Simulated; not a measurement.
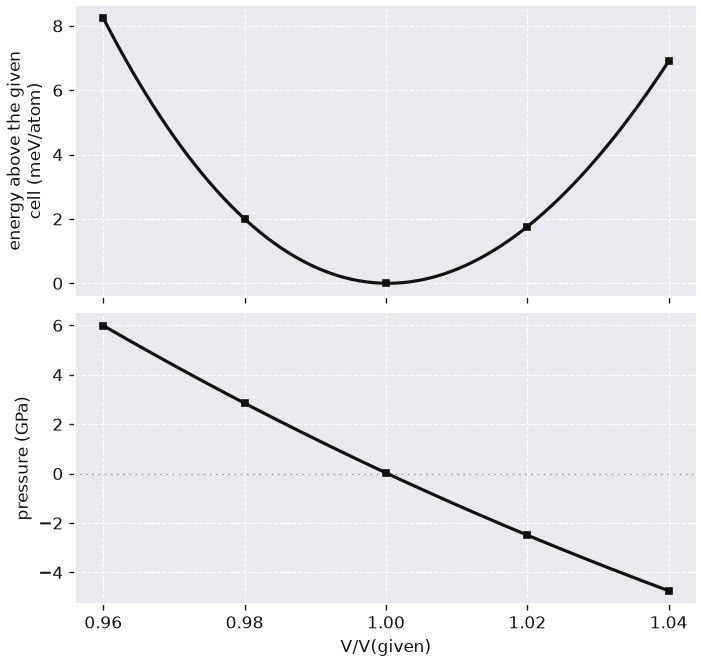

The plot gives the computed energy above the given cell and pressure against V/V(given) for CuO, space group Cccm (No. 66).

Starting cell:
```
Cu O
1.0
     2.09860   -2.06368    0.16612
     2.09860    2.06368    0.16612
    -0.41534    0.00000    5.23356
Cu O
2 2
Direct
  0.00000 0.50000 0.00000
  0.50000 0.00000 0.50000
  0.50007 0.49993 0.25000
  0.49993 0.50007 0.75000
```

Computed with an electronic-structure code: plane-wave density functional theory, PAW datasets, Gaussian smearing 0.05 eV: equation of state, the given zero-pressure cell scaled in volume with shape and atoms relaxed. Level: rPW86-PBE with rVV10, collinear spin. Hubbard U_eff: Cu 4 eV. The state reached is ferromagnetic.

exact exchange fraction 0; fraction rule fixed; exchange screening 0 1/Å; wave cutoff 420 eV; k mesh 8×8×6.

V(given) is 11.40 Å³/atom.

Question: At which V/V(given) is the energy above the given cell least?

Answer: The lowest computed point is at V/V(given) 1.00 (0.00 meV/atom).

Question: What does the pressure do across the range?

Answer: It falls from 5.99 GPa at V/V(given) 0.96 to −4.74 GPa at 1.04, and changes sign near 1.00.

Caveats: filled bands differ between k-points; state of the open shells carried from another run.

Run times: 5 of the runs behind this (inputs of 4 atoms) took 49 to 77 s of wall time each (median 54 s), on 4 threads of Arm Neoverse N1. Launch command: `dft run input.yaml --threads 4 --pin off --max-ram 8192MiB --backend cpu --events-out ev --progress --plain --runs-dir out`. The hosts were shared, and the program was a development build.
